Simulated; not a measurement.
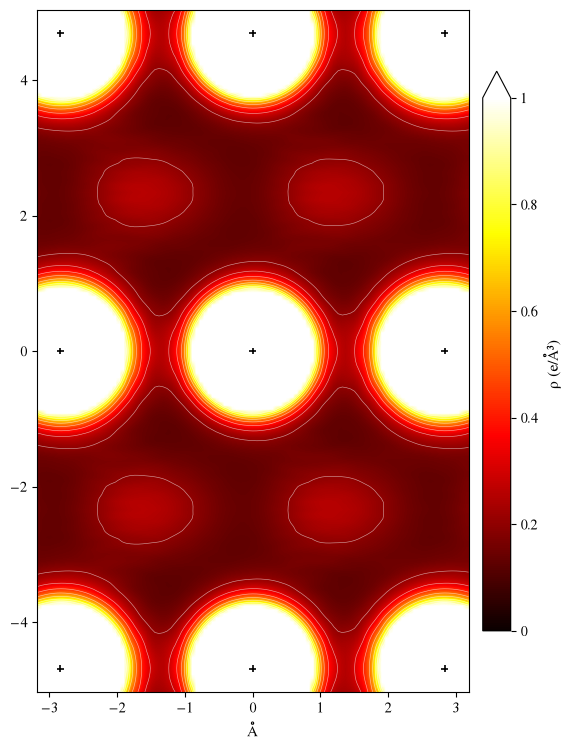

The valence electron density on a plane through atoms (crosses mark nuclei in the plane).

Theory: DFT PBE, scalar-relativistic, plane waves, PAW.

Candidates:
A. Cr, a = 2.85 Å, b = 2.85 Å, c = 4.72 Å, α = 107.55°, β = 107.55°, γ = 90.00°. Space group Im-3m; the program warned that a starting moment wasn't kept; spin-polarised, but the moments vanished.
B. AgAu, a = 4.69 Å, b = 4.69 Å, c = 5.67 Å, α = 90.00°, β = 90.00°, γ = 120.00°. Space group P3m1; a cell that goes back to a database of computed crystals (as listed there, or changed since), not necessarily the ambient phase.
C. Ge, a = 4.07 Å, b = 4.07 Å, c = 19.99 Å, α = 90.00°, β = 90.00°, γ = 120.00°. Space group P6₃/mmc; a generated structure, not necessarily the stable one.

**Which system is this?**

Candidate B: AgAu on the (11̄0) plane of the conventional cell, which holds Au and Ag. Ag–Au (2.83 Å): the density is about 0.26 e/Å³ at the midpoint.

Wall time of the runs: PBE cell relaxation (2 runs, 3 to 6 atoms), 94 s to 7.1 min each on one thread of Arm Neoverse V2; PBE single point (12 atoms), 7.8 min on one thread of Arm Neoverse V1. This isn't a like-for-like benchmark. The hosts were shared with other jobs. The program was a development build.
